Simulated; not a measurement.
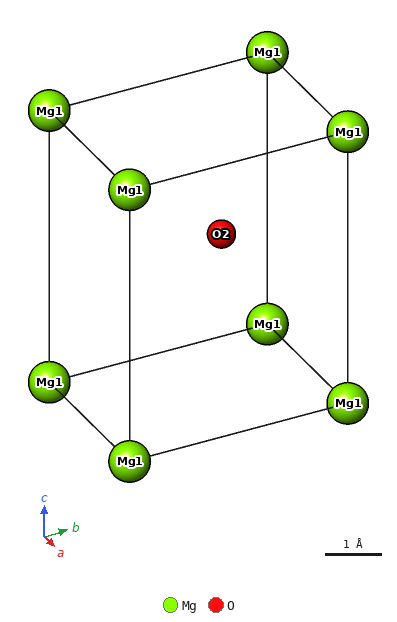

**Figure 1.** The structure as given in the input (ball-and-stick view of the cell of the calculation, seen slightly off an axis; atoms are numbered from 1 in the order of the input).

# Mending a single-point calculation on MgO

System: MgO (P-6m2, 2 atoms in the cell).
Method of run A: DFT, PBE, plane waves, PAW, no spin polarisation.

The structure derives from a Materials Project entry. Some settings of this run were made unusual or wrong on purpose. Text and figures count atoms from 1; the logs count them from 0 in places.

## The input, run A
```yaml
crystal:
  lattice:
    - [5.55149462, 0.0, 0.0]
    - [-2.77574731, 4.80773537, 0.0]
    - [0.0, 0.0, 5.06406408]
  atoms:
    - { symbol: Mg, position: [0.0, 0.0, 0.0] }
    - { symbol: O, position: [0.3333333333, 0.6666666667, 0.5] }
basis:
  ecutwfc: 420
kpoints:
  mp_grid: { grid: [12, 12, 8] }
hamiltonian:
  xc: pbe
scf:
  occupations: { method: gaussian, width: 0.05 }
  max_iter: 80
output:
  forces: true
  eigenvalues: true
  stress: true
```

Command:
```bash
dft run input.yaml --threads 1 --pin off --max-ram 2560MiB --backend cpu --events-out ev --progress --plain --runs-dir out
```

Hardware: 1 thread of Intel Xeon (Granite Rapids), 32 GiB of memory available, shared host.

## Output, shortened to warnings, some set-up lines, iterations and results (run A)
```
Basis set: ecut = 420 eV, 2633 PW (Γ), exchange–correlation on 80×80×72 points (8 copies of the dense FFT grid, shifted against one another)
Symmetry: 12 space group operations
k-points: 95 of 1152 (time reversal used)
Initial density: superposition of atomic densities (neutral atoms: chi_scale 0, normalization atom), corrected by the library's trained network
[...]
SCF iter   1: F=—  HF=-2484.711668 eV  |F-HF|=—  |Δ(HF+E_count)|=         —  Δρ=1.59e-2  dr2=7.26e-1  ethr=1.77e-3  ⟨swp⟩=6.0  Hψ=7627  notcnv=0
SCF iter   2: F=—  HF=-2485.154481 eV  |F-HF|=—  |Δ(HF+E_count)|=   4.43e-1  Δρ=4.43e-2  dr2=5.18e0  ethr=1.77e-3  ⟨swp⟩=3.0  Hψ=2850  notcnv=0  recentre
SCF iter   3: F=—  HF=-2484.683464 eV  |F-HF|=—  |Δ(HF+E_count)|=   4.71e-1  Δρ=6.23e-3  dr2=4.70e-2  ethr=1.77e-3  ⟨swp⟩=3.3  Hψ=2641  notcnv=0
SCF iter   4: F=—  HF=-2484.681964 eV  |F-HF|=—  |Δ(HF+E_count)|=   1.50e-3  Δρ=3.69e-3  dr2=2.21e-2  ethr=2.94e-4  ⟨swp⟩=1.0  Hψ=1364  notcnv=0
SCF iter   5: F=—  HF=-2484.682577 eV  |F-HF|=—  |Δ(HF+E_count)|=   6.13e-4  Δρ=1.61e-3  dr2=7.31e-3  ethr=1.38e-4  ⟨swp⟩=2.0  Hψ=1517  notcnv=0
SCF iter   6: F=—  HF=-2484.682252 eV  |F-HF|=—  |Δ(HF+E_count)|=   3.25e-4  Δρ=2.35e-4  dr2=1.48e-4  ethr=4.57e-5  ⟨swp⟩=1.0  Hψ=1140  notcnv=0
SCF iter   7: F=—  HF=-2484.682254 eV  |F-HF|=—  |Δ(HF+E_count)|=   2.35e-6  Δρ=4.65e-5  dr2=4.31e-6  ethr=9.27e-7  ⟨swp⟩=1.2  Hψ=1158  notcnv=0
SCF iter   8: F=—  HF=-2484.682232 eV  |F-HF|=—  |Δ(HF+E_count)|=   2.17e-5  Δρ=6.35e-5  dr2=7.11e-6  ethr=2.69e-8  ⟨swp⟩=2.0  Hψ=1272  notcnv=0
SCF iter   9: F=—  HF=-2484.682232 eV  |F-HF|=—  |Δ(HF+E_count)|=   2.47e-7  Δρ=3.69e-5  dr2=2.48e-6  ethr=2.69e-8  ⟨swp⟩=1.0  Hψ=1140  notcnv=0
SCF iter  10: F=—  HF=-2484.682232 eV  |F-HF|=—  |Δ(HF+E_count)|=   1.42e-7  Δρ=9.43e-6  dr2=1.34e-7  ethr=1.55e-8  ⟨swp⟩=1.0  Hψ=1140  notcnv=0
SCF iter  11: F=-2484.682232 eV  HF=-2484.682232 eV  |F-HF|=7.54e-10  |Δ(HF+E_count)|=   7.86e-9  Δρ=9.06e-7  dr2=1.02e-9  ethr=6.25e-10  ⟨swp⟩=4.0  Hψ=3081  notcnv=0
SCF 1 converged in 11 iterations: F = -2484.682232 eV  dr2 = 1.02e-9
SCF converged after 11 iterations
Free energy (F): -2484.682232 eV
Harris-Foulkes:  -2484.682232 eV  (|F-HF|=7.54e-10)
Internal energy: -2484.678329 eV  (E = F + TS)
E sigma→0 (E₀):  -2484.680280 eV
Entropy (-TS):   -0.003903 eV (-1.952 meV/atom)
Fermi energy:    -2.788350 eV
--- Per-component energies (eV) ---
  E_band       = -495.931350
  E_kinetic    = 237.637238
  E_local      = -2625.739480  (includes V_loc(G=0)·N_el)
  E_nonlocal   = 145.759729
  E_hartree    = 967.181054
  E_xc         = -95.701062
  E_vxc        = -121.865798  (∫ρ·V_xc dr)
  E_paw        = -450.837206  (= ΣΔE_a)
  E_vpaw       = -66.087866  (= ΣTr[D̂ρ^β])
  E_aug_tail   = 0.002244  (compensation charges beyond the density's cutoff)
  E_ewald      = -662.980845
  E_smearing   = -0.003903  (= −TS)
  E_closure    = 0.000000  (closes the sum)
  Σ components = -2484.682232   (vs F -2484.682232, Δ=0.00e0)
--- Forces (eV/Å), atoms counted from 1 ---
  atom   1  Mg     0.00000000     0.00000000     0.00000000
  atom   2  O      0.00000000     0.00000000     0.00000000
  max |Σ_I F_I| component: 3.85e-17 eV/Å
--- Stress (GPa, compression-positive) ---
       -3.116012      -0.000000       0.000000
       -0.000000      -3.116012      -0.000000
        0.000000      -0.000000      -4.130712
  P = ⅓ Tr σ = -3.4542 GPa (-34.542 kbar)
```

Q: What went wrong, and how is the input to be mended?

A: A setting was made wrong on purpose: a lattice typed in bohr (`crystal.lattice`). Numbers in bohr are read as ångström, so the cell is 1.89 times too large and the atoms hardly bond. The run converged all the same; its numbers are those of the faulty input and shouldn't be used.

A run of the same system that converges differs from this input as follows (lines with − go, lines with + come):
```diff
-    - [5.55149462, 0.0, 0.0]
-    - [-2.77574731, 4.80773537, 0.0]
-    - [0.0, 0.0, 5.06406408]
+    - [2.9377244759, 0.0, 0.0]
+    - [-1.468862238, 2.5441440255, 0.0]
+    - [0.0, 0.0, 2.6797873418]
-  max_iter: 80
```

## Output, shortened to warnings, some set-up lines, iterations and results (run B)
```
Basis set: ecut = 420 eV, 393 PW (Γ), exchange–correlation on 40×40×36 points (8 copies of the dense FFT grid, shifted against one another)
Symmetry: 12 space group operations
k-points: 95 of 1152 (time reversal used)
Initial density: superposition of atomic densities (neutral atoms: chi_scale 0, normalization atom), corrected by the library's trained network
[...]
SCF iter   1: F=—  HF=-2493.462411 eV  |F-HF|=—  |Δ(HF+E_count)|=         —  Δρ=1.84e-3  dr2=5.84e-4  ethr=1.77e-3  ⟨swp⟩=5.6  Hψ=6781  notcnv=0
SCF iter   2: F=—  HF=-2493.462491 eV  |F-HF|=—  |Δ(HF+E_count)|=   8.00e-5  Δρ=8.42e-4  dr2=1.19e-4  ethr=3.65e-6  ⟨swp⟩=2.6  Hψ=2686  notcnv=0
SCF iter   3: F=—  HF=-2493.462574 eV  |F-HF|=—  |Δ(HF+E_count)|=   8.28e-5  Δρ=1.80e-4  dr2=2.84e-6  ethr=7.41e-7  ⟨swp⟩=2.0  Hψ=1427  notcnv=0
SCF iter   4: F=—  HF=-2493.462564 eV  |F-HF|=—  |Δ(HF+E_count)|=   9.33e-6  Δρ=4.12e-5  dr2=1.20e-7  ethr=1.78e-8  ⟨swp⟩=2.0  Hψ=1800  notcnv=0
SCF iter   5: F=-2493.462565 eV  HF=-2493.462565 eV  |F-HF|=7.52e-9  |Δ(HF+E_count)|=   4.35e-7  Δρ=6.36e-6  dr2=3.11e-9  ethr=7.49e-10  ⟨swp⟩=2.3  Hψ=1646  notcnv=0
SCF iter   6: F=-2493.462565 eV  HF=-2493.462565 eV  |F-HF|=1.32e-10  |Δ(HF+E_count)|=   9.10e-9  Δρ=1.07e-6  dr2=1.61e-10  ethr=1.95e-11  ⟨swp⟩=1.3  Hψ=3444  notcnv=0
SCF 1 converged in 6 iterations: F = -2493.462565 eV  dr2 = 1.61e-10
SCF converged after 6 iterations
Free energy (F): -2493.462565 eV
Harris-Foulkes:  -2493.462565 eV  (|F-HF|=1.32e-10)
Internal energy: -2493.462565 eV  (E = F + TS)
E sigma→0 (E₀):  -2493.462565 eV
Fermi energy:    9.432202 eV
--- Per-component energies (eV) ---
  E_band       = -306.282447
  E_kinetic    = 254.360198
  E_local      = -1659.477099  (includes V_loc(G=0)·N_el)
  E_nonlocal   = 142.834851
  E_hartree    = 576.595145
  E_xc         = -104.795594
  E_vxc        = -134.260569  (∫ρ·V_xc dr)
  E_paw        = -450.130295  (= ΣΔE_a)
  E_vpaw       = -62.932261  (= ΣTr[D̂ρ^β])
  E_aug_tail   = 0.002437  (compensation charges beyond the density's cutoff)
  E_ewald      = -1252.852207
  E_smearing   = -0.000000  (= −TS)
  E_closure    = 0.000000  (closes the sum)
  Σ components = -2493.462565   (vs F -2493.462565, Δ=0.00e0)
--- Forces (eV/Å), atoms counted from 1 ---
  atom   1  Mg    -0.00000000     0.00000000     0.00000000
  atom   2  O      0.00000000    -0.00000000     0.00000000
  max |Σ_I F_I| component: 1.85e-17 eV/Å
--- Stress (GPa, compression-positive) ---
       -0.008650      -0.000000       0.000000
        0.000000      -0.008650       0.000000
        0.000000       0.000000      -0.016718
  P = ⅓ Tr σ = -0.0113 GPa (-0.113 kbar)
```

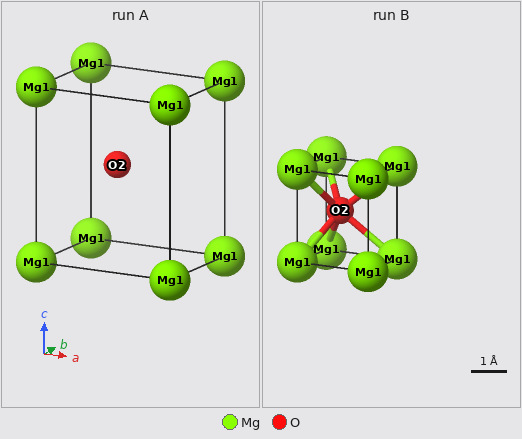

**Figure 2.** The two input geometries at one scale (ball-and-stick view of the cell of the calculation, seen slightly off an axis). The atoms keep their places relative to the cell (all moves are under 0.005 Å). The drawn cell changes as follows: a = b 5.551 → 2.938 Å (−47.1 %), c 5.064 → 2.680 Å (−47.1 %); the volume changes by −85.2 %. Among the contacts that change: Mg1–O2 4.085 → 2.161 Å.

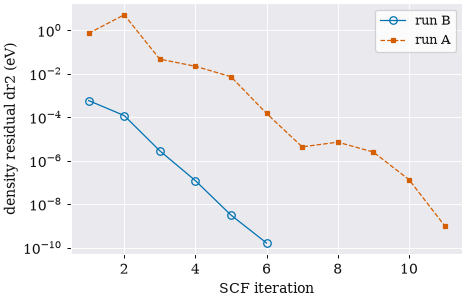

**Figure 3.** Convergence of the two runs: density residual dr2 against the SCF iteration. Run B takes 6 iterations in all, and run A takes 11.

## The two runs side by side

```tsv
quantity	run A	run B
outcome	converged	converged
free energy per atom (eV)	−1242.3411	−1246.7313
energy per atom, smearing taken to zero (eV)	−1242.3401	−1246.7313
gap on the mesh (eV)	0.00	3.02
pressure (GPa)	−3.45	−0.01
volume per atom (Å³)	67.58	10.01
largest force (eV/Å)	0.000	0.000
SCF iterations	11	6
irreducible k-points	95	95
plane waves at Γ	2633	393
wall time (shared host)	6.8 s	1 s
```

With the same functional and potentials, run B lies 4390.2 meV per atom lower. A gap of 3.02 eV opens on the mesh, where run A has none. The pressure goes from −3.45 to −0.01 GPa. The volume per atom goes from 67.58 to 10.01 Å³. The SCF takes 6 iterations against 11. The plane waves at Γ go from 2633 to 393.
